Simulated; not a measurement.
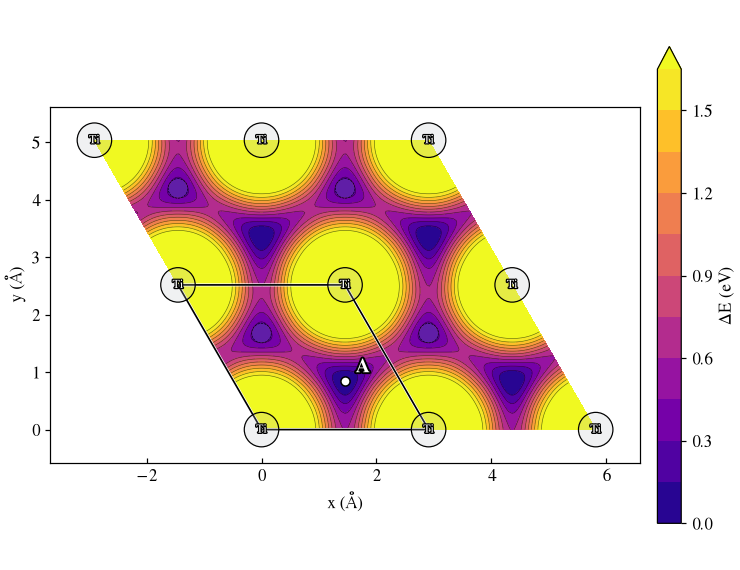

O on a Ti(111) slab cut from the Fm-3m phase, its upper half relaxed before the scan (3 atoms of substrate and one adsorbate in a 1 × 1 cell). O is moved over the surface cell; relaxed at each place: the height of the adsorbate's atoms; substrate rigid; the origin of the map has the adsorbate above Ti3. Places are given modulo a cell vector. The map is drawn in real space over the plane of the surface. The scan uses a 6 × 6 grid; 10 points were computed and 26 follow by symmetry. Energies are in eV, from the lowest grid point. With one adsorbate in each 1 × 1 cell, its nearest image is 2.9 Å away, so neighbouring adsorbates interact. The runs have no spin polarisation; a magnetic state may lie lower. Level of theory: DFT PBE, scalar-relativistic, plane waves, PAW. Settings: cutoff 420 eV, k-mesh 9×9×1, gaussian smearing 0.1 eV, no spin polarisation.

The picture shows filled contours, labelled circles for the atoms of the top layer and small ones for the second layer, the outline of one cell of the 2 × 2 shown, one colour for all values above the top of the scale, the point A. Between grid points the surface is interpolated.

> Find the lowest pass out of the well at A.

The easiest path leads from the well at a threefold hollow over a third-layer Ti atom, (4/6, 2/6) of the cell vectors to the well at a threefold hollow over a second-layer Ti atom, (2/6, 4/6) of the cell vectors, about 0.2 eV higher. Its highest point lies about 0.61 eV above the bottom of the first well on the interpolated surface, at about (0.05, 0.53) of the cell vectors. Seen from the upper well the barrier is about 0.41 eV. This is the barrier on the constrained surface; relaxing the other coordinates would change it.

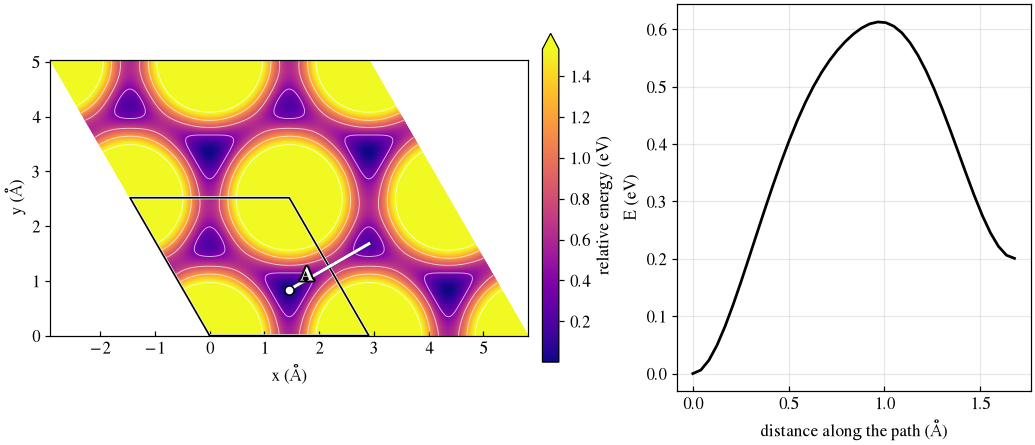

Drawn: a smooth colour map with a few white contour lines, a line along the lowest path, the outline of one cell of the 2 × 2 shown, one colour for all values above the top of the scale, the energy along the path at the right. Between grid points the surface is interpolated.

PAW datasets: the set soft_1.

Timing: a run of the calculation behind this (4 atoms in its input) needed 11 min of wall time on one thread of Arm Neoverse V1. The command was `dft run input.yaml --threads 1 --pin off --max-ram 3072MiB --backend cpu --events-out ev --progress --plain --runs-dir out`. The host was shared, so the time is rough. The program was a development build.
